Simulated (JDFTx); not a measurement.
## CuO: geometry relaxation (part 1 of 3)

System: CuO (C2/c, 4 atoms in the cell).
Method: Kohn-Sham DFT of a periodic cell, r2SCAN, SG15-PBE-1.2, no spin polarisation (JDFTx 1.7.0 (patched build)).

The structure derives from an entry of the Crystallography Open Database.

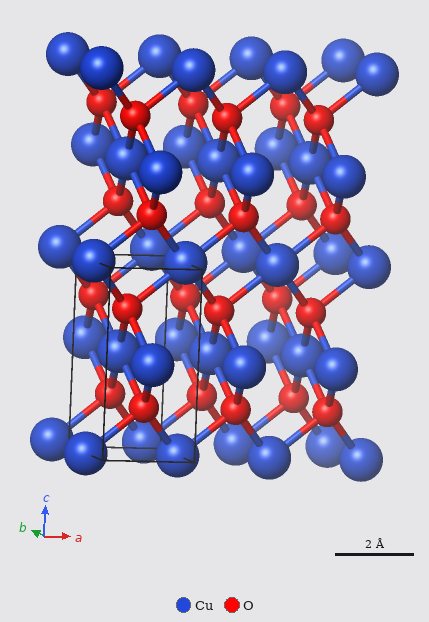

The structure as given in the input (ball-and-stick view of the cell of the calculation, repeated 3 × 2 × 2, seen slightly off an axis). An atom can appear more than once, as a periodic image. Near neighbours in the periodic cell (some may lie outside the picture): Cu has 4 O at 1.95 to 1.96 Å; O has 4 Cu at 1.95 to 1.96 Å.

## Input file
```
include CuO.lattice
coords-type Lattice
include CuO.ionpos

ion-species pseudo/Cu.upf
ion-species pseudo/O.upf
elec-cutoff 50 400
elec-ex-corr mgga-x-r2scan mgga-c-r2scan
kpoint-folding 2 2 1
elec-smearing Fermi 0.0018374661
elec-n-bands 33
electronic-SCF nIterations 100 energyDiffThreshold 1e-09
electronic-minimize nIterations 30 energyDiffThreshold 1e-7
forces-output-coords Cartesian
lattice-minimize nIterations 40 energyDiffThreshold 1e-6

dump-name run.$VAR
dump End Ecomponents EigStats BandEigs Kpoints Forces Stress ElecDensity KEdensity
```

## File CuO.lattice
```
lattice \
    4.4254551250     4.4254551250    -1.6063190351 \
   -3.2338883171     3.2338883171     0.0000000000 \
    0.0000000000     0.0000000000     9.5579879301
```

## File CuO.ionpos
```
ion Cu     0.5000000000     0.0000000000     0.5000000000 1
ion Cu     0.0000000000     0.5000000000     0.0000000000 1
ion O      0.4184000000     0.5816000000     0.7500000000 1
ion O      0.5816000000     0.4184000000     0.2500000000 1
```

Hardware: 1 thread of AMD EPYC (Zen 5), 32 GiB of memory available, shared host.

Launch command:
```bash
jdftx -c 1 -i CuO.in -o CuO.out
```

## The program's output
```
*************** JDFTx 1.7.0 (patched build) ***************

Input parsed successfully to the following command list (including defaults):
[... the input with its defaults ...]

---------- Setting up symmetries ----------

Found 4 point-group symmetries of the bravais lattice
Found 4 space-group symmetries with basis
Applied RMS atom displacement 0 bohrs to make symmetries exact.

---------- Initializing the Grid ----------
R =
[      4.42546      4.42546     -1.60632  ]
[     -3.23389      3.23389            0  ]
[            0            0      9.55799  ]
unit cell volume = 273.577
G =
[   0.709891   -0.97146   0.119305  ]
[   0.709891    0.97146   0.119305  ]
[         -0          0   0.657375  ]
Minimum fftbox size, Smin = [  52  52  88  ]
Chosen fftbox size, S = [  54  54  90  ]

---------- Initializing tighter grid for wavefunction operations ----------
R =
[      4.42546      4.42546     -1.60632  ]
[     -3.23389      3.23389            0  ]
[            0            0      9.55799  ]
unit cell volume = 273.577
G =
[   0.709891   -0.97146   0.119305  ]
[   0.709891    0.97146   0.119305  ]
[         -0          0   0.657375  ]
Minimum fftbox size, Smin = [  36  36  64  ]
Chosen fftbox size, S = [  36  36  64  ]

---------- Exchange Correlation functional ----------
Initialized LibXC exchange functional 'Re-regularized SCAN exchange by Furness et al'
Initialized LibXC correlation functional 'Re-regularized SCAN correlation by Furness et al'

---------- Setting up pseudopotentials ----------
Width of ionic core gaussian charges (only for fluid interactions / plotting) set to 0

Reading pseudopotential file 'pseudo/Cu.upf':
  'Cu' pseudopotential, 'PBE' functional
  Generated using ONCVPSP code by D. R. Hamann
  19 valence electrons, 0 orbitals, 6 projectors, 602 radial grid points, with lMax = 2
  Core radius for overlap checks: 1.69 bohrs.

Reading pseudopotential file 'pseudo/O.upf':
  'O' pseudopotential, 'PBE' functional
  Generated using ONCVPSP code by D. R. Hamann
  6 valence electrons, 0 orbitals, 4 projectors, 602 radial grid points, with lMax = 1
  Core radius for overlap checks: 1.29 bohrs.

Initialized 2 species with 4 total atoms.

Folded 1 k-points by 2x2x1 to 4 k-points.

---------- Setting up k-points, bands, fillings ----------
Reduced to 3 k-points under symmetry.
Computing the number of bands and number of electrons
Calculating initial fillings.
nElectrons:  50.000000   nBands: 33   nStates: 3

----- Setting up reduced wavefunction bases (one per k-point) -----
average nbasis = 4631.750 , ideal nbasis = 4619.856

---------- Setting up ewald sum ----------
Optimum gaussian width for ewald sums = 2.056963 bohr.
Real space sum over 1089 unit cells with max indices [  5  5  4  ]
Reciprocal space sum over 3211 terms with max indices [  6  6  9  ]

---------- Allocating electronic variables ----------
Initializing wave functions:  (No orbitals for LCAO)  bandwidth-limited random numbers

--------- Lattice Minimization ---------

Setting the auxilliary hamiltonian equal to the subspace hamiltonian.

-------- Electronic minimization -----------
Will mix electronic and kinetic density at each iteration.
	FillingsUpdate:  mu: +2.002511894  nElectrons: 50.000000
	FillingsUpdate:  mu: -0.057058372  nElectrons: 50.000000
SCF: Cycle:  0   F: -362.081117112243817   dF: -1.461e+02   |Residual|: 2.895e+01   |deigs|: 4.445e+00
	FillingsUpdate:  mu: -0.254417146  nElectrons: 50.000000
SCF: Cycle:  1   F: -369.460775552379005   dF: -7.380e+00   |Residual|: 5.327e+01   |deigs|: 9.132e-01
	FillingsUpdate:  mu: -1.426968027  nElectrons: 50.000000
SCF: Cycle:  2   F: -303.575612037647261   dF: +6.589e+01   |Residual|: 1.147e+02   |deigs|: 1.937e+00
	FillingsUpdate:  mu: -0.000000000  nElectrons: 50.000000
SCF: Cycle:  3   F: -382.354827175922765   dF: -7.878e+01   |Residual|: 5.712e+01   |deigs|: 3.459e+00
	FillingsUpdate:  mu: +0.290326116  nElectrons: 50.000000
SCF: Cycle:  4   F: -377.685204147036245   dF: +4.670e+00   |Residual|: 5.331e+01   |deigs|: 1.596e-01
	FillingsUpdate:  mu: +0.458767736  nElectrons: 50.000000
SCF: Cycle:  5   F: -393.960184188051301   dF: -1.627e+01   |Residual|: 1.634e+01   |deigs|: 1.463e+00
	FillingsUpdate:  mu: +0.869169631  nElectrons: 50.000000
SCF: Cycle:  6   F: -385.337279990917295   dF: +8.623e+00   |Residual|: 2.173e+01   |deigs|: 6.860e-01
	FillingsUpdate:  mu: +0.324450415  nElectrons: 50.000000
SCF: Cycle:  7   F: -395.999321112244900   dF: -1.066e+01   |Residual|: 1.251e+01   |deigs|: 7.156e-01
	FillingsUpdate:  mu: +0.240266873  nElectrons: 50.000000
SCF: Cycle:  8   F: -389.987174402285234   dF: +6.012e+00   |Residual|: 3.378e+01   |deigs|: 8.023e-01
	FillingsUpdate:  mu: +0.302893197  nElectrons: 50.000000
SCF: Cycle:  9   F: -389.193989169072438   dF: +7.932e-01   |Residual|: 3.240e+01   |deigs|: 2.998e-02
	FillingsUpdate:  mu: +0.357306160  nElectrons: 50.000000
SCF: Cycle: 10   F: -391.809178495225467   dF: -2.615e+00   |Residual|: 2.288e+01   |deigs|: 3.442e-01
	FillingsUpdate:  mu: +0.414549370  nElectrons: 50.000000
SCF: Cycle: 11   F: -396.110005256388320   dF: -4.301e+00   |Residual|: 4.958e+00   |deigs|: 5.999e-01
	FillingsUpdate:  mu: +0.455454275  nElectrons: 50.000000
SCF: Cycle: 12   F: -397.062576338018403   dF: -9.526e-01   |Residual|: 3.343e+00   |deigs|: 1.651e-01
	FillingsUpdate:  mu: +0.407471539  nElectrons: 50.000000
SCF: Cycle: 13   F: -396.891646888469609   dF: +1.709e-01   |Residual|: 1.791e+00   |deigs|: 7.715e-02
	FillingsUpdate:  mu: +0.392702208  nElectrons: 50.000000
SCF: Cycle: 14   F: -396.547279537777399   dF: +3.444e-01   |Residual|: 3.720e+00   |deigs|: 6.186e-02
	FillingsUpdate:  mu: +0.445914829  nElectrons: 50.000000
SCF: Cycle: 15   F: -397.090378074846058   dF: -5.431e-01   |Residual|: 8.620e-01   |deigs|: 1.395e-01
	FillingsUpdate:  mu: +0.468495714  nElectrons: 50.000000
SCF: Cycle: 16   F: -397.044241329995486   dF: +4.614e-02   |Residual|: 1.892e+00   |deigs|: 2.851e-02
	FillingsUpdate:  mu: +0.587560579  nElectrons: 50.000000
SCF: Cycle: 17   F: -396.215844673420577   dF: +8.284e-01   |Residual|: 5.762e+00   |deigs|: 1.133e-01
	FillingsUpdate:  mu: +0.485037823  nElectrons: 50.000000
SCF: Cycle: 18   F: -397.015440359624165   dF: -7.996e-01   |Residual|: 2.570e+00   |deigs|: 9.978e-02
	FillingsUpdate:  mu: +0.440810075  nElectrons: 50.000000
SCF: Cycle: 19   F: -397.044962411774065   dF: -2.952e-02   |Residual|: 9.832e-01   |deigs|: 7.361e-02
	FillingsUpdate:  mu: +0.462604031  nElectrons: 50.000000
SCF: Cycle: 20   F: -397.105588423502184   dF: -6.063e-02   |Residual|: 1.883e-01   |deigs|: 3.686e-02
	FillingsUpdate:  mu: +0.466133521  nElectrons: 50.000000
SCF: Cycle: 21   F: -397.107465335707161   dF: -1.877e-03   |Residual|: 1.317e-01   |deigs|: 5.384e-03
	FillingsUpdate:  mu: +0.467868476  nElectrons: 50.000000
SCF: Cycle: 22   F: -397.107799567760139   dF: -3.342e-04   |Residual|: 7.549e-02   |deigs|: 1.503e-03
	FillingsUpdate:  mu: +0.470096563  nElectrons: 50.000000
SCF: Cycle: 23   F: -397.107920296767816   dF: -1.207e-04   |Residual|: 1.523e-02   |deigs|: 2.277e-03
	FillingsUpdate:  mu: +0.470012027  nElectrons: 50.000000
SCF: Cycle: 24   F: -397.107927044802125   dF: -6.748e-06   |Residual|: 7.450e-03   |deigs|: 2.848e-04
	FillingsUpdate:  mu: +0.470012726  nElectrons: 50.000000
SCF: Cycle: 25   F: -397.107927537530543   dF: -4.927e-07   |Residual|: 4.481e-03   |deigs|: 2.817e-05
	FillingsUpdate:  mu: +0.470019909  nElectrons: 50.000000
SCF: Cycle: 26   F: -397.107927824678541   dF: -2.871e-07   |Residual|: 1.421e-03   |deigs|: 2.415e-05
	FillingsUpdate:  mu: +0.470010443  nElectrons: 50.000000
SCF: Cycle: 27   F: -397.107927898241371   dF: -7.356e-08   |Residual|: 7.981e-04   |deigs|: 1.527e-05
	FillingsUpdate:  mu: +0.470031820  nElectrons: 50.000000
SCF: Cycle: 28   F: -397.107927916314281   dF: -1.807e-08   |Residual|: 1.679e-03   |deigs|: 2.069e-05
	FillingsUpdate:  mu: +0.470028344  nElectrons: 50.000000
SCF: Cycle: 29   F: -397.107927936186172   dF: -1.987e-08   |Residual|: 8.053e-04   |deigs|: 1.397e-05
	FillingsUpdate:  mu: +0.470017400  nElectrons: 50.000000
SCF: Cycle: 30   F: -397.107927940940044   dF: -4.754e-09   |Residual|: 1.652e-04   |deigs|: 1.174e-05
	FillingsUpdate:  mu: +0.470016294  nElectrons: 50.000000
SCF: Cycle: 31   F: -397.107927941759840   dF: -8.198e-10   |Residual|: 6.444e-05   |deigs|: 1.877e-06
	FillingsUpdate:  mu: +0.470015238  nElectrons: 50.000000
SCF: Cycle: 32   F: -397.107927942006427   dF: -2.466e-10   |Residual|: 5.514e-05   |deigs|: 1.651e-06
SCF: Converged (|Delta E|<1.000000e-09 for 2 iters).

Setting wave functions to eigenvectors of Hamiltonian
# Lattice vectors:
R =
[      4.42546      4.42546     -1.60632  ]
[     -3.23389      3.23389            0  ]
[            0            0      9.55799  ]
unit cell volume = 273.577

# Strain tensor in Cartesian coordinates:
[            0            0            0  ]
[            0            0            0  ]
[            0            0            0  ]

# Stress tensor in Cartesian coordinates [Eh/a0^3]:
[ -0.000136527            0  -0.00018771  ]
[            0 -0.000256775            0  ]
[  -0.00018771            0  4.06873e-05  ]

# Ionic positions in lattice coordinates:
ion Cu   0.500000000000000   0.000000000000000   0.500000000000000 1
ion Cu   0.000000000000000   0.500000000000000   0.000000000000000 1
ion O   0.418400000000000   0.581600000000000   0.750000000000000 1
ion O   0.581600000000000   0.418400000000000   0.250000000000000 1

# Forces in Cartesian coordinates:
force Cu   0.000000000000000  -0.000000000000000   0.000000000000000 1
force Cu   0.000000000000000   0.000000000000000   0.000000000000000 1
force O  -0.000000000000000   0.009673101051518  -0.000000000000000 1
force O   0.000000000000000  -0.009673101051518   0.000000000000000 1

# Energy components:
   Eewald =     -248.5844664995431970
       EH =      131.5394592229451405
     Eloc =     -302.4810157694636246
      Enl =     -125.9382395553801075
      Exc =      -42.0571656696712566
       KE =      190.4154143236158916
-------------------------------------
     Etot =     -397.1060139474971038
       TS =        0.0019139945093026
-------------------------------------
        F =     -397.1079279420064267

LatticeMinimize: Iter:   0  F: -397.107927942006427  |grad|_K:  2.157e-02

-------- Electronic minimization -----------
Will mix electronic and kinetic density at each iteration.
	FillingsUpdate:  mu: +0.470015238  nElectrons: 50.000000
	FillingsUpdate:  mu: +0.464541096  nElectrons: 50.000000
SCF: Cycle:  0   F: -397.107543786717144   dF: -6.976e-03   |Residual|: 2.982e-01   |deigs|: 2.759e-04
	FillingsUpdate:  mu: +0.467800535  nElectrons: 50.000000
SCF: Cycle:  1   F: -397.108201193379443   dF: -6.574e-04   |Residual|: 9.150e-02   |deigs|: 4.391e-03
	FillingsUpdate:  mu: +0.468128302  nElectrons: 50.000000
SCF: Cycle:  2   F: -397.108330934225933   dF: -1.297e-04   |Residual|: 5.724e-02   |deigs|: 1.234e-03
	FillingsUpdate:  mu: +0.468376450  nElectrons: 50.000000
SCF: Cycle:  3   F: -397.108377440991603   dF: -4.651e-05   |Residual|: 1.200e-02   |deigs|: 7.371e-04
	FillingsUpdate:  mu: +0.468121654  nElectrons: 50.000000
SCF: Cycle:  4   F: -397.108379532580102   dF: -2.092e-06   |Residual|: 5.739e-03   |deigs|: 2.900e-04
	FillingsUpdate:  mu: +0.468270662  nElectrons: 50.000000
SCF: Cycle:  5   F: -397.108379686445801   dF: -1.539e-07   |Residual|: 3.579e-03   |deigs|: 1.330e-04
	FillingsUpdate:  mu: +0.468255393  nElectrons: 50.000000
SCF: Cycle:  6   F: -397.108379918563344   dF: -2.321e-07   |Residual|: 1.503e-03   |deigs|: 1.822e-05
	FillingsUpdate:  mu: +0.468222125  nElectrons: 50.000000
SCF: Cycle:  7   F: -397.108379965630832   dF: -4.707e-08   |Residual|: 1.107e-03   |deigs|: 3.918e-05
	FillingsUpdate:  mu: +0.468242432  nElectrons: 50.000000
SCF: Cycle:  8   F: -397.108379978159860   dF: -1.253e-08   |Residual|: 4.145e-04   |deigs|: 1.876e-05
	FillingsUpdate:  mu: +0.468255358  nElectrons: 50.000000
SCF: Cycle:  9   F: -397.108379981080589   dF: -2.921e-09   |Residual|: 2.123e-04   |deigs|: 1.201e-05
	FillingsUpdate:  mu: +0.468252788  nElectrons: 50.000000
SCF: Cycle: 10   F: -397.108379981769872   dF: -6.893e-10   |Residual|: 1.200e-04   |deigs|: 3.039e-06
	FillingsUpdate:  mu: +0.468251119  nElectrons: 50.000000
SCF: Cycle: 11   F: -397.108379981951430   dF: -1.816e-10   |Residual|: 2.942e-05   |deigs|: 2.196e-06
SCF: Converged (|Delta E|<1.000000e-09 for 2 iters).

Setting wave functions to eigenvectors of Hamiltonian
LatticeMinimize: 	Wolfe criterion not satisfied: alpha: 1  (E-E0)/|gdotd0|: -0.971225  gdotd/gdotd0: 0.942674 (taking cubic step)

-------- Electronic minimization -----------
Will mix electronic and kinetic density at each iteration.
	FillingsUpdate:  mu: +0.468251119  nElectrons: 50.000000
	FillingsUpdate:  mu: +0.457275364  nElectrons: 50.000000
SCF: Cycle:  0   F: -397.105850566408208   dF: -2.785e-02   |Residual|: 5.960e-01   |deigs|: 1.099e-03
	FillingsUpdate:  mu: +0.463800778  nElectrons: 50.000000
SCF: Cycle:  1   F: -397.108478825651332   dF: -2.628e-03   |Residual|: 1.834e-01   |deigs|: 8.819e-03
	FillingsUpdate:  mu: +0.464481249  nElectrons: 50.000000
SCF: Cycle:  2   F: -397.109005366908377   dF: -5.265e-04   |Residual|: 1.150e-01   |deigs|: 2.511e-03
	FillingsUpdate:  mu: +0.464984174  nElectrons: 50.000000
SCF: Cycle:  3   F: -397.109198240435092   dF: -1.929e-04   |Residual|: 2.542e-02   |deigs|: 1.496e-03
	FillingsUpdate:  mu: +0.464413497  nElectrons: 50.000000
SCF: Cycle:  4   F: -397.109205805476279   dF: -7.565e-06   |Residual|: 1.297e-02   |deigs|: 6.590e-04
	FillingsUpdate:  mu: +0.464744305  nElectrons: 50.000000
SCF: Cycle:  5   F: -397.109206058994346   dF: -2.535e-07   |Residual|: 6.733e-03   |deigs|: 3.052e-04
	FillingsUpdate:  mu: +0.464742592  nElectrons: 50.000000
SCF: Cycle:  6   F: -397.109206912167167   dF: -8.532e-07   |Residual|: 3.770e-03   |deigs|: 5.365e-05
	FillingsUpdate:  mu: +0.464660366  nElectrons: 50.000000
SCF: Cycle:  7   F: -397.109207146386382   dF: -2.342e-07   |Residual|: 2.089e-03   |deigs|: 1.004e-04
	FillingsUpdate:  mu: +0.464690504  nElectrons: 50.000000
SCF: Cycle:  8   F: -397.109207187852121   dF: -4.147e-08   |Residual|: 1.221e-03   |deigs|: 3.385e-05
	FillingsUpdate:  mu: +0.464727547  nElectrons: 50.000000
SCF: Cycle:  9   F: -397.109207202448204   dF: -1.460e-08   |Residual|: 5.889e-04   |deigs|: 3.534e-05
	FillingsUpdate:  mu: +0.464720705  nElectrons: 50.000000
SCF: Cycle: 10   F: -397.109207205855625   dF: -3.407e-09   |Residual|: 1.969e-04   |deigs|: 9.658e-06
	FillingsUpdate:  mu: +0.464720183  nElectrons: 50.000000
SCF: Cycle: 11   F: -397.109207206169515   dF: -3.139e-10   |Residual|: 9.033e-05   |deigs|: 7.061e-07
	FillingsUpdate:  mu: +0.464719138  nElectrons: 50.000000
SCF: Cycle: 12   F: -397.109207206308724   dF: -1.392e-10   |Residual|: 1.491e-05   |deigs|: 1.465e-06
SCF: Converged (|Delta E|<1.000000e-09 for 2 iters).
```
